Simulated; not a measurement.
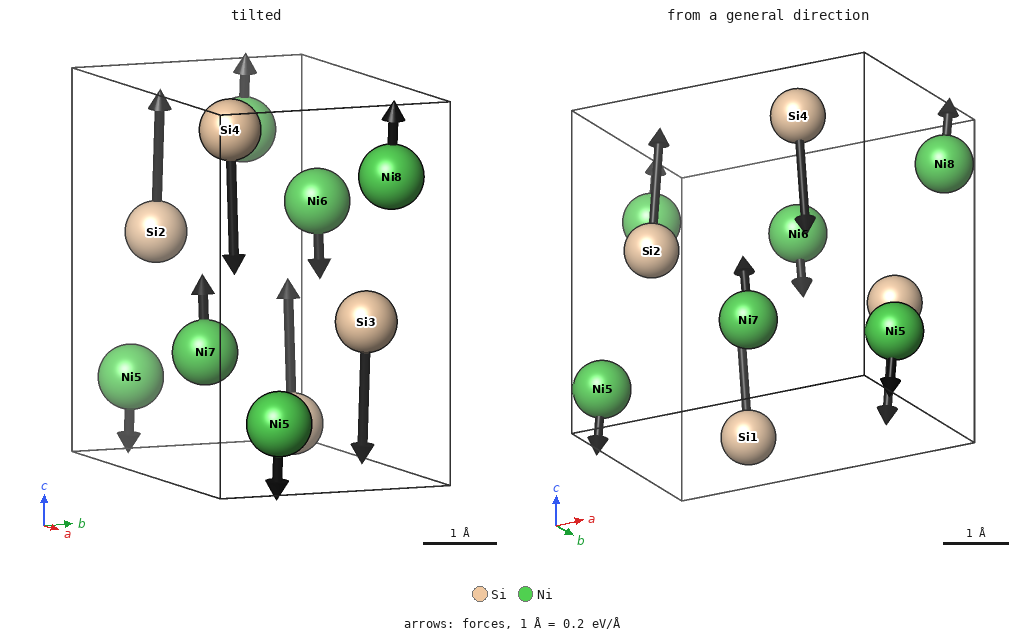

Spheres-only drawing of the structure, looking slightly off an axis and from a general direction. One simulation cell is framed, with atoms on its boundary repeated. The arrows are the computed forces on the atoms.

System: SiNi. Computational set-up: unnamed code, DFT PBEsol, scalar-relativistic, plane waves, PAW, a 420 eV plane-wave basis, k-grid 8×12×8, Gaussian smearing of 0.15 eV, no spin polarisation (a spin-restricted run, not always the ground state).

### Could this be the end point of a relaxation?

No. The atoms still feel forces of up to about 0.32 eV/Å, far above a usual threshold of 0.01 to 0.03 eV/Å.

### Which atom has the biggest force on it?

All Si atoms, about 0.32 eV/Å.

### Give the mean magnitude of the force by element.

Mean magnitudes: about Si 0.32 eV/Å, Ni 0.13 eV/Å.

Origin of the cell: a measured structure from the Crystallography Open Database. The cell was then strained or its atoms displaced on purpose. It went into a calculation with the program.

The PBEsol single point behind this (8 atoms in its input) took 20 s of wall time on 2 threads of Intel Xeon Platinum 8375C (Ice Lake), with a peak memory of 0.89 GiB. The host was shared, so the time is rough. The program was a development build.
